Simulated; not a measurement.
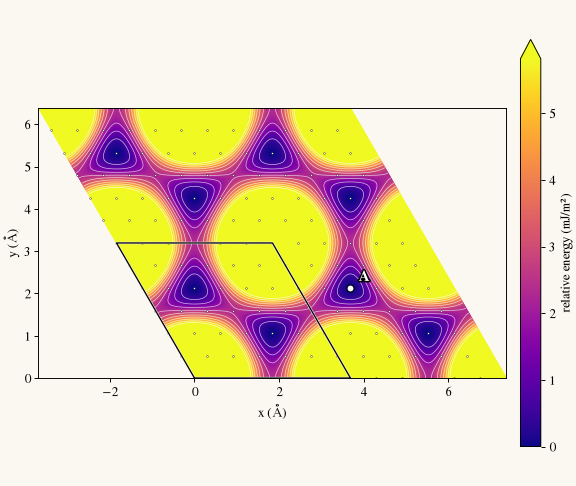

A bilayer of two YCl sheets, the upper one turned by 180 degrees about the normal (8 atoms in the cell). The upper layer of a bilayer is slid over the lower one; relaxed at each slide: nothing; the origin of the map has Cl5 above Cl4; the distance between the facing planes is held at 3.56 Å. Places are given modulo a cell vector. The map is drawn in real space over the plane of the slide. The scan uses a 6 × 6 grid; 7 points were computed and 29 follow by symmetry. All energies are given in mJ/m² relative to the lowest grid point. At a held distance the lowest stacking need not be the one that binds best once the distance relaxes. These are results of DFT PBE+D3(BJ), scalar-relativistic, plane waves, PAW, not measurements. Settings: cutoff 420 eV, k-mesh 9×9×1, gaussian smearing 0.1 eV, no spin polarisation.

The picture shows a smooth colour map with a few white contour lines, dots at the grid points, the outline of one cell of the 2 × 2 shown, one colour for all values above the top of the scale, the point A. Between grid points the surface is interpolated.

Q: Find the lowest pass out of the well at A.

A: The easiest path leads from the well at (2/6, 4/6) of the cell vectors to a well of about the same depth at (4/6, 2/6) of the cell vectors. Its highest point lies about 2.3 mJ/m² above the bottom of the first well on the interpolated surface, at (0/6, 3/6) of the cell vectors. This is the barrier on the constrained surface; relaxing the other coordinates would change it.

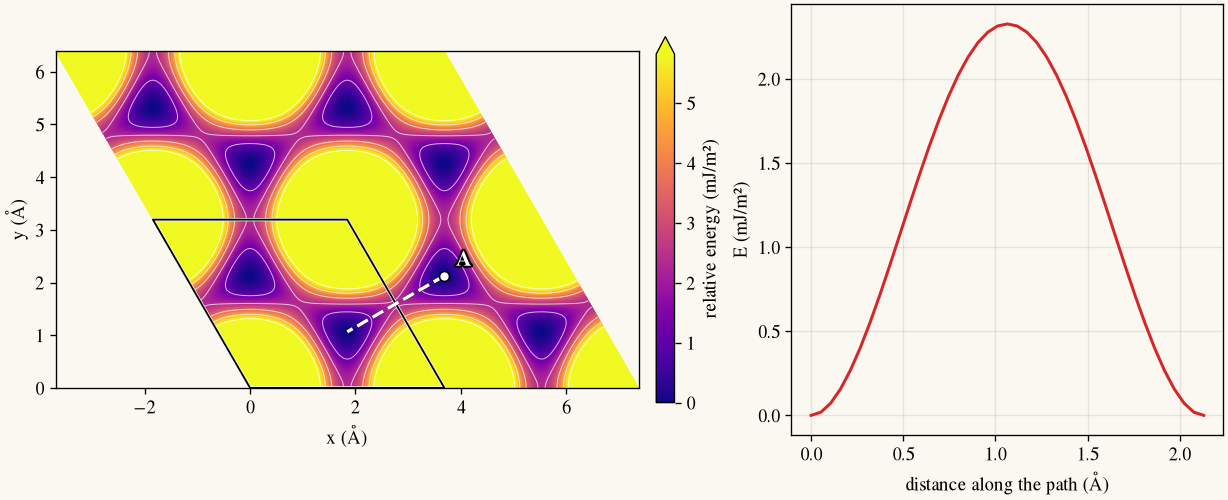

In the figure: a smooth colour map with a few white contour lines, a line along the lowest path, the outline of one cell of the 2 × 2 shown, one colour for all values above the top of the scale, the energy along the path at the right. Between grid points the surface is interpolated.

The run behind this (8 atoms in its input) took 5 min of wall time on one thread of Intel Xeon Platinum 8259CL (Skylake/Cascade Lake). Command: `dft run input.yaml --threads 1 --pin off --max-ram 3072MiB --backend cpu --events-out ev --progress --plain --runs-dir out`. The host was shared, so the time is rough. The program was a development build.
